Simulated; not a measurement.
Single-point calculation, with input and output: GaN (part 1 of 2)

The run: single-point calculation of GaN (slab, 24 atoms in the cell). Method and program: DFT PBE+D3(BJ), scalar-relativistic, plane waves, PAW, no spin polarisation.

The structure derives from an entry of the Crystallography Open Database. It belongs to a series of runs on one base structure; here: the slab at its places in the relaxed adsorbed structure. Figures and captions count atoms from 1; the log counts them from 0 in places.

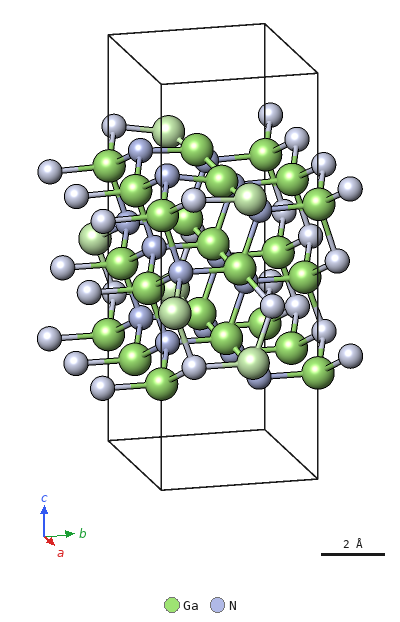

Figure 1. The input geometry (ball-and-stick view of the cell of the calculation, with the vacuum cut short, seen slightly off an axis; neighbours outside the cell are drawn fainter). An atom can appear more than once, as a periodic image.

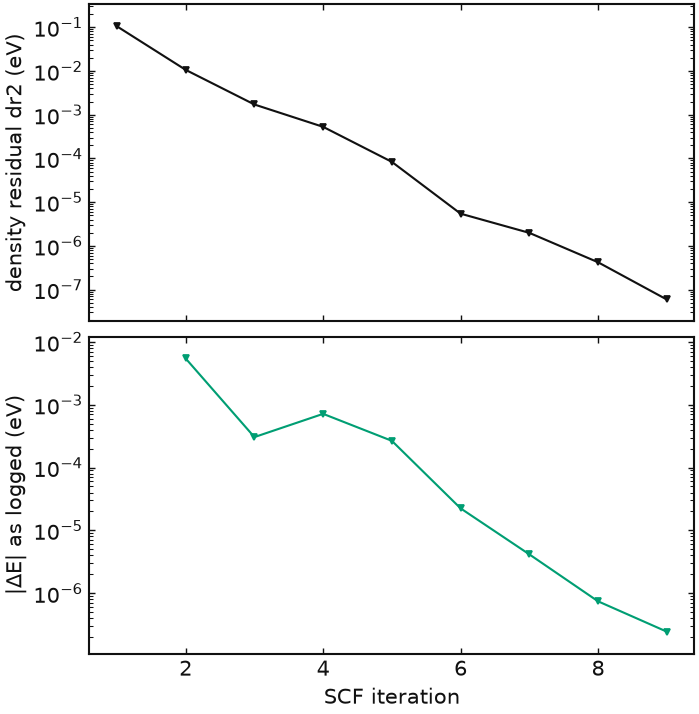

Figure 2. Convergence of the self-consistent field: density residual dr2 and size of the energy change against the SCF iteration. The residual falls at every step.

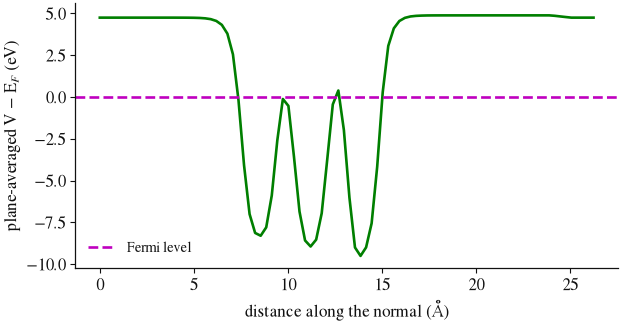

Figure 3. Plane average of the electrostatic potential energy of an electron across the cell, from the Fermi level. The vacuum level lies 4.88 eV above the Fermi level on the upper side and 4.75 eV on the lower.

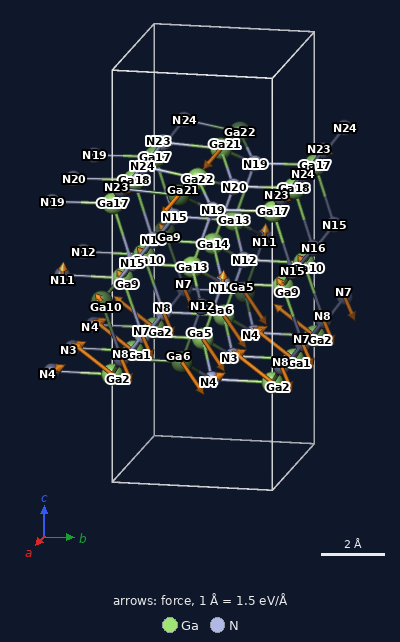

Figure 4. Forces on the atoms as orange arrows (ball-and-stick view of the cell of the calculation, with the vacuum cut short, seen slightly off an axis; neighbours outside the cell are drawn fainter; atoms are numbered from 1 in the order of the input); the smallest are left out. The largest act on Ga1, Ga2 (2.50 eV/Å); Ga5, Ga6 (1.93 eV/Å); Ga21 (1.40 eV/Å); N8 (1.30 eV/Å), among others. The geometry is not a stationary point of this energy.

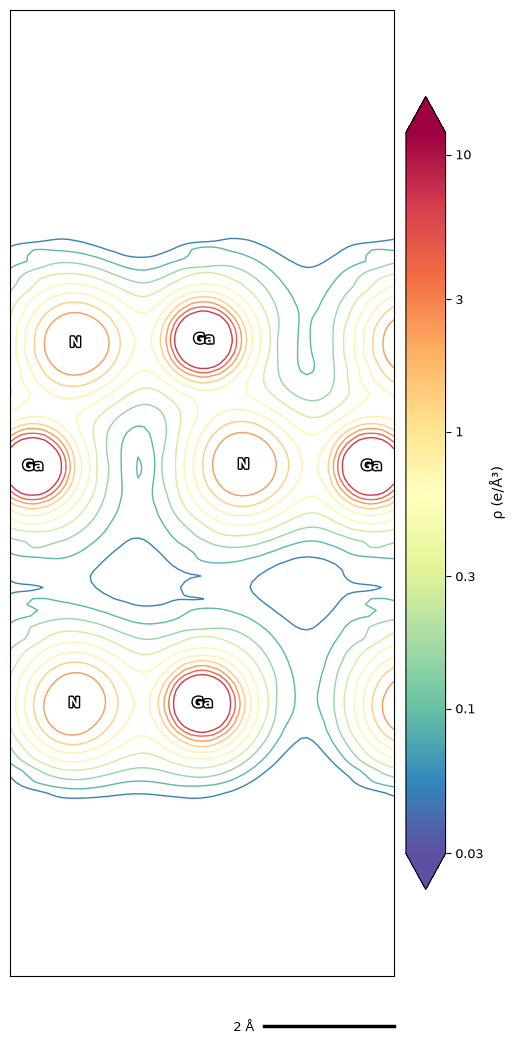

Figure 5. Valence pseudo-density on the (100) plane of the calculation cell, a cut from vacuum to vacuum. Ga–N (1.96 Å): ρ is about 0.74 e/Å³ halfway. Ga–N (2.01 Å): ρ at the midpoint is about 0.66 e/Å³. The density dies away to nearly zero in the vacuum. The plotted fields are those of the smooth pseudo-waves, so they aren't physical inside the PAW spheres.

These pictures come from the run below.

The input:
```yaml
crystal:
  lattice:
    - [6.3931260411, 0.0, 0.0]
    - [0.0, 5.20857103, 0.0]
    - [0.0, 0.0, 26.5370778214]
  atoms:
    - { symbol: Ga, position: [0.5, 0.0008110332, 0.3014649937] }
    - { symbol: Ga, position: [0.0, 0.0008110332, 0.3014649937] }
    - { symbol: "N", position: [0.5, 0.6241889668, 0.3014649937] }
    - { symbol: "N", position: [0.0, 0.6241889668, 0.3014649937] }
    - { symbol: Ga, position: [0.75, 0.5008110332, 0.3362377847] }
    - { symbol: Ga, position: [0.25, 0.5008110332, 0.3362377847] }
    - { symbol: "N", position: [0.75, 0.1241889668, 0.3362377847] }
    - { symbol: "N", position: [0.25, 0.1241889668, 0.3362377847] }
    - { symbol: Ga, position: [0.75, 0.0008110332, 0.4057833667] }
    - { symbol: Ga, position: [0.25, 0.0008110332, 0.4057833667] }
    - { symbol: "N", position: [0.75, 0.6241889668, 0.4057833667] }
    - { symbol: "N", position: [0.25, 0.6241889668, 0.4057833667] }
    - { symbol: Ga, position: [0.0013045674, 0.5002168297, 0.4389456648] }
    - { symbol: Ga, position: [0.4987731784, 0.500233707, 0.4389294859] }
    - { symbol: "N", position: [0.0002699997, 0.123917775, 0.4397759506] }
    - { symbol: "N", position: [0.499773537, 0.123937154, 0.4397578935] }
    - { symbol: Ga, position: [0.0008525212, 0.0053410523, 0.5124395059] }
    - { symbol: Ga, position: [0.4992586575, 0.0053253602, 0.5123655828] }
    - { symbol: "N", position: [0.0015859673, 0.6274877194, 0.5104392798] }
    - { symbol: "N", position: [0.4986114507, 0.6274589227, 0.5103826561] }
    - { symbol: Ga, position: [0.250111603, 0.4819425459, 0.541551431] }
    - { symbol: Ga, position: [0.7500628305, 0.469985548, 0.5330166272] }
    - { symbol: "N", position: [0.2501292174, 0.1214448383, 0.5454899191] }
    - { symbol: "N", position: [0.7499772021, 0.1223644263, 0.5448355995] }
basis:
  ecutwfc: 420
kpoints:
  mp_grid: { grid: [3, 3, 1] }
hamiltonian:
  xc: pbe
  dispersion: d3bj
scf:
  occupations: { method: gaussian, width: 0.05 }
output:
  forces: true
  eigenvalues: true
  write_density: true
  volumetric_format: npy
efield:
  axis: 3
  dipole_correction: true
  ramp_width: 0.04
```

Launch command:
```bash
dft run input.yaml --threads 4 --pin off --max-ram 10240MiB --backend cpu --events-out ev --progress --plain --runs-dir out
```

The program's output:
```
Engine: dft, aarch64-unknown-linux-gnu
Pseudopotentials: kind: paw
Pseudopotential: Ga, paw, valence charge 13, recommended cutoff 420 eV (normal), Ga.paw
Pseudopotential: N, paw, valence charge 5, recommended cutoff 420 eV (normal), N.paw
Functional definition: PBE
  parameter kappa = 0.804
  parameter beta = 0.06672455060314922
  exchange = pbe_x(kappa = kappa, mu = beta*pi^2/3)
  correlation = pbe_c(beta = beta)
Crystal: 24 atoms, lattice volume = 883.660 Å³
Basis set: ecut = 420 eV, 17329 PW (Γ), exchange–correlation on 90×72×360 points (8 copies of the dense FFT grid, shifted against one another)
Bands: 132, of which v1, the nominal top of the filled ones, is band 108 counted from 1 (107 counted from 0)
Symmetry: 1 space group operations
Space group: P1 (ITA 1), of the structure as read, at distance tolerance 9.6e-5 Å
k-points: 5 of 9 (time reversal used)
Non-local potential: Ga, projectors of the file, l = 0: 2, l = 1: 2, l = 2: 3, l = 3: 1
Non-local potential: N, projectors of the file, l = 0: 2, l = 1: 2, l = 2: 1
PAW form: soft (Blöchl's): semilocal exchange-correlation on the pseudo side does not see the compensation charge
PAW one-centre angular grid: Ga, 590 points (default); XC on 64 Gauss nodes
PAW one-centre angular grid: N, 110 points (default); XC on 64 Gauss nodes
Initial density: superposition of atomic densities (neutral atoms: chi_scale 0, normalization atom), corrected by the library's trained network
Initial wavefunctions: pseudopotential atomic-orbital guess
Functional: x = pbe(κ = 0.804, μ = 0.2195149727645171), c = pbe(β = 0.06672455060314922)
SCF iter   1: F=—  HF=-50011.778560 eV  |F-HF|=—  |Δ(HF+E_count)|=         —  Δρ=1.86e-3  dr2=1.05e-1  ethr=1.77e-3  p=-0.012 e·Å  D=-2.43e-3 V/Å  ΔV_dip=0.06 eV  dr2_dipole=7.03e-5  V_vac-E_F(+/−)=4.63/4.57 eV  ⟨swp⟩=7.0  Hψ=2665  notcnv=0  defer=56
efield: sawtooth ramp at fractional position 0.9035 (placed from the atoms, in the widest stretch of the axis that holds none; the zero of the levels goes with the place), width 0.0400; the density the first Hamiltonian is built on has a dipole p = -0.012 e·Å; the dipole correction subtracts the counter field D = -2.43e-3 V/Å, which shifts the + side's vacuum level by +0.06 eV against the − side's; the planar-averaged density in the ramp window peaks in size at 8.0e-6 e/Å³
preconditioner: auto → Resta (q_TF=auto, 2.157 Å⁻¹)  ε∞=2.4  [insulator: Δε(μ)=0.589 eV  Ē_g=15.374 eV  σ=0.050 eV  W_gap=1.00  n_scr=148 (ndim 8)  ℏωp=18.4 eV  f_vac=0.645  D(μ)=0.00/eV (n_scr^D=0)  ε∞_Penn≈2.4  vacuum switching on, ρ_ref=1.7e-2 e/Å³]
SCF iter   2: F=—  HF=-50011.773119 eV  |F-HF|=—  |Δ(HF+E_count)|=   5.44e-3  Δρ=1.02e-3  dr2=1.06e-2  ethr=4.84e-5  p=-0.021 e·Å  D=-4.20e-3 V/Å  ΔV_dip=0.11 eV  dr2_dipole=2.59e-6  V_vac-E_F(+/−)=4.84/4.73 eV  ⟨swp⟩=2.0  Hψ=960  notcnv=0  defer=99
SCF iter   3: F=—  HF=-50011.773423 eV  |F-HF|=—  |Δ(HF+E_count)|=   3.05e-4  Δρ=4.65e-4  dr2=1.71e-3  ethr=4.90e-6  p=-0.023 e·Å  D=-4.70e-3 V/Å  ΔV_dip=0.12 eV  dr2_dipole=5.55e-6  V_vac-E_F(+/−)=4.84/4.72 eV  ⟨swp⟩=2.0  Hψ=1098  notcnv=0  defer=99
SCF iter   4: F=—  HF=-50011.774138 eV  |F-HF|=—  |Δ(HF+E_count)|=   7.15e-4  Δρ=2.54e-4  dr2=5.27e-4  ethr=7.91e-7  p=-0.026 e·Å  D=-5.27e-3 V/Å  ΔV_dip=0.14 eV  dr2_dipole=1.04e-5  V_vac-E_F(+/−)=4.87/4.73 eV  ⟨swp⟩=3.0  Hψ=1074  notcnv=0  defer=99
SCF iter   5: F=—  HF=-50011.774405 eV  |F-HF|=—  |Δ(HF+E_count)|=   2.66e-4  Δρ=8.40e-5  dr2=8.33e-5  ethr=2.44e-7  p=-0.024 e·Å  D=-4.92e-3 V/Å  ΔV_dip=0.13 eV  dr2_dipole=5.96e-6  V_vac-E_F(+/−)=4.88/4.75 eV  ⟨swp⟩=3.0  Hψ=1077  notcnv=0  defer=99
SCF iter   6: F=—  HF=-50011.774382 eV  |F-HF|=—  |Δ(HF+E_count)|=   2.24e-5  Δρ=2.53e-5  dr2=5.44e-6  ethr=3.86e-8  p=-0.025 e·Å  D=-5.19e-3 V/Å  ΔV_dip=0.14 eV  dr2_dipole=5.45e-8  V_vac-E_F(+/−)=4.88/4.75 eV  ⟨swp⟩=2.6  Hψ=779  notcnv=0  defer=99
SCF iter   7: F=—  HF=-50011.774386 eV  |F-HF|=—  |Δ(HF+E_count)|=   4.15e-6  Δρ=1.52e-5  dr2=1.98e-6  ethr=2.52e-9  p=-0.025 e·Å  D=-5.15e-3 V/Å  ΔV_dip=0.14 eV  dr2_dipole=1.17e-9  V_vac-E_F(+/−)=4.89/4.75 eV  ⟨swp⟩=2.6  Hψ=1121  notcnv=0  defer=99
SCF iter   8: F=—  HF=-50011.774387 eV  |F-HF|=—  |Δ(HF+E_count)|=   7.42e-7  Δρ=6.13e-6  dr2=4.21e-7  ethr=9.18e-10  p=-0.025 e·Å  D=-5.14e-3 V/Å  ΔV_dip=0.14 eV  dr2_dipole=2.18e-8  V_vac-E_F(+/−)=4.89/4.75 eV  ⟨swp⟩=2.0  Hψ=1007  notcnv=0  defer=99
SCF iter   9: F=-50011.774387 eV  HF=-50011.774387 eV  |F-HF|=1.98e-8  |Δ(HF+E_count)|=   2.44e-7  Δρ=2.03e-6  dr2=5.92e-8  ethr=4.63e-11  p=-0.025 e·Å  D=-5.16e-3 V/Å  ΔV_dip=0.14 eV  dr2_dipole=1.14e-8  V_vac-E_F(+/−)=4.89/4.75 eV  ⟨swp⟩=20.0  Hψ=3736  notcnv=0
SCF 1 converged in 9 iterations: F = -50011.774387 eV  dr2 = 5.92e-8
  greatest PAW one-centre occupation: 0.996 electrons in one spin orbital (limit 2), on the Ga atom at site 17 (counted from 0), in its partial waves of l = 2
SCF converged after 9 iterations
Free energy (F): -50011.774387 eV
Harris-Foulkes:  -50011.774387 eV  (|F-HF|=1.98e-8)
Internal energy: -50011.774387 eV  (E = F + TS)
E sigma→0 (E₀):  -50011.774387 eV
Fermi energy:    -0.109202 eV
Dipole field:    D = -0.005093 V/Å  (p = -0.024872 e·Å, saw-weighted, corrected)
Work function:   Φ+ = 4.8848 eV   Φ− = 4.7496 eV
Levels:          The Fermi level and band energies are counted from a zero that moves with the ramp; work functions are not
```

The PBE+D3(BJ) single point behind this (24 atoms in its input) took 24 s of wall time on 4 threads of Arm Neoverse V2, with a peak memory of 2.4 GiB. The host was shared with other jobs. The program was a development build.
